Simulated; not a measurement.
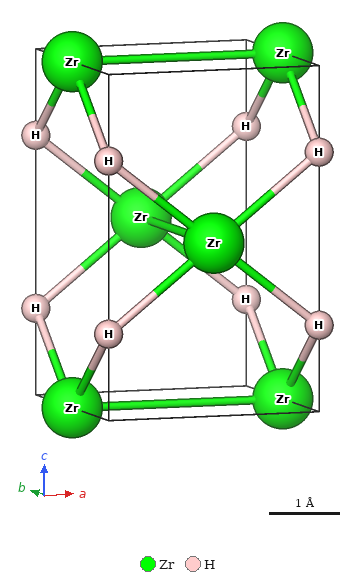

Phonons of a crystal of ZrH, space group P4₂/mmc (No. 131), at the zone centre. Style: ball-and-stick. Shown: the cell of the calculation, slightly off an axis.

Theory: DFT PBEsol, scalar-relativistic, plane waves, PAW.

Input file:
```yaml
crystal:
  lattice:
    - [3.1913409937, 0.0, 0.0]
    - [0.0, 3.1913409937, 0.0]
    - [0.0, 0.0, 4.9958868818]
  atoms:
    - { symbol: Zr, position: [0.0, 0.5, 0.0] }
    - { symbol: Zr, position: [0.5, 0.0, 0.5] }
    - { symbol: H, position: [0.0, 0.0, 0.75] }
    - { symbol: H, position: [0.0, 0.0, 0.25] }
basis:
  ecutwfc: 420
kpoints:
  mp_grid: { grid: [14, 14, 8] }
hamiltonian:
  xc: pbesol
scf:
  occupations: { method: fermi_dirac, width: 0.15 }
output:
  eigenvalues: true
phonons:
  method: dfpt
  eigenvectors: true
```

The frequencies depend somewhat on the k-mesh and the smearing.

Q: Which optical modes does it have, at what frequencies, and is it stable there?

A: The calculation's cell holds 4 atoms, so there are 9 optical modes, in 6 levels. The optical modes span 2E_u + B₂u + A₂u + E_g + B₁g. No level is unstable.

| level | symmetry | frequency (cm⁻¹) | activity |
| --- | --- | --- | --- |
| 1 | E_u | 143 | infrared-active |
| 2 | B₂u | 191 | silent |
| 3 | E_u | 1201 | infrared-active |
| 4 | A₂u | 1252 | infrared-active |
| 5 | E_g | 1268 | Raman-active |
| 6 | B₁g | 1347 | Raman-active |

The crystal is a metal, so free carriers screen the infrared response.

The modes drawn as arrows (one member of each degenerate set):

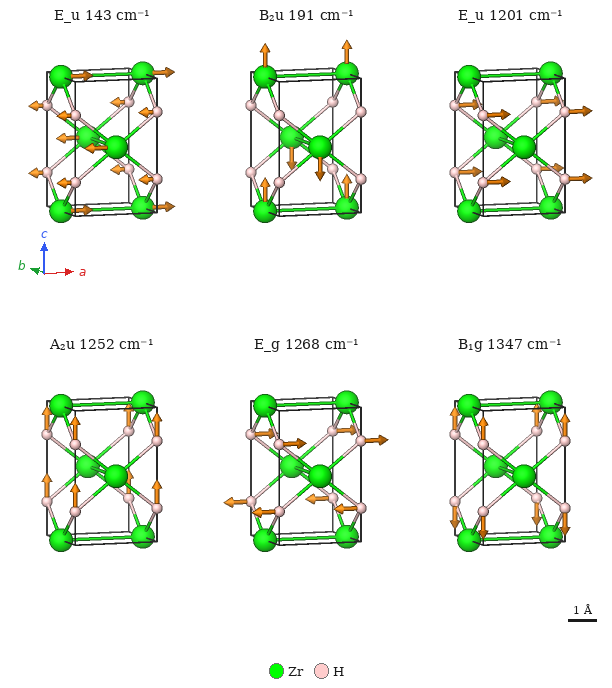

Timing: a run of the PBEsol phonon calculation behind this took 2.1 min of wall time on one thread of Arm Neoverse V2, with a peak memory of 1.2 GiB. The command was `dft run input.yaml --threads 1 --pin off --max-ram 3072MiB --backend cpu --events-out ev --progress --plain --runs-dir out`. The host was shared, and the program was a development build.
